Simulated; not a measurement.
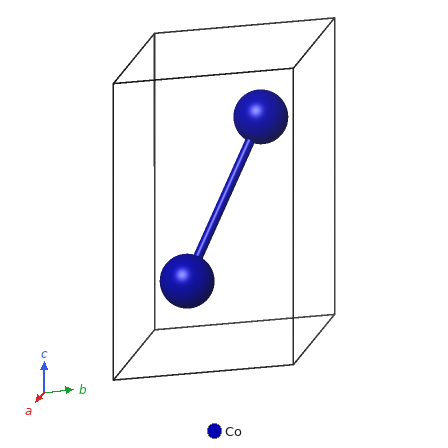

System: Co, space group P-3m1 (No. 164). The picture shows the conventional cell.

The given structure:
```
Co
1.0
     2.48736    0.00000    0.00000
    -1.24368    2.15412    0.00000
     0.00000    0.00000    4.06329
Co
2
Direct
  0.33333 0.66667 0.74014
  0.66667 0.33333 0.25986
```

Calculation: plane-wave DFT, collinear spins; energies at scaled volumes of the given cell, shape and fractions fixed, counted from the fit's minimum, third-order Birch-Murnaghan fit. Level: PBEsol, collinear spin.

```tsv
setting	value
k mesh	12×12×7
occupations	Fermi–Dirac
smearing width	0.05 eV
potentials	built-in PAW
wave cutoff	420 eV
density cutoff	1680 eV
```

Describe the result: the energy and pressure against volume. The volume takes the values 10.23, 10.45, 10.67, 10.89, 11.10, 11.32, 11.54 Å³/atom.

A third-order Birch–Murnaghan fit gives V0 = 10.42 Å³/atom, B0 = 233 GPa and B′ = 4.2. The energy is 2.47 meV/atom at volume 10.23 Å³/atom and 73.37 meV/atom at 11.54 Å³/atom; the lowest computed point is at volume 10.45 Å³/atom (0.08 meV/atom), and no other minimum shows. The pressure falls from 4.33 GPa at volume 10.23 Å³/atom to −19.19 GPa at 11.54 Å³/atom, and changes sign near 10.42 Å³/atom.

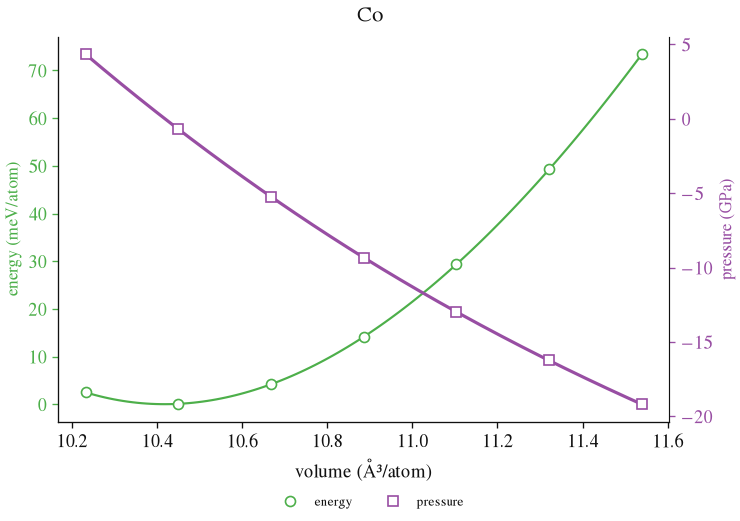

Keep in mind: the atomic fractions, and in a volume scan the shape, are frozen while scaling, which makes layered, chain and framework solids too stiff.

Cost: the PBEsol equation of state behind this (2 atoms in its input) took 1.9 min of wall time on 2 threads of Intel Xeon at 2.5 GHz (Skylake/Cascade Lake). The host was shared, and the program was a development build.
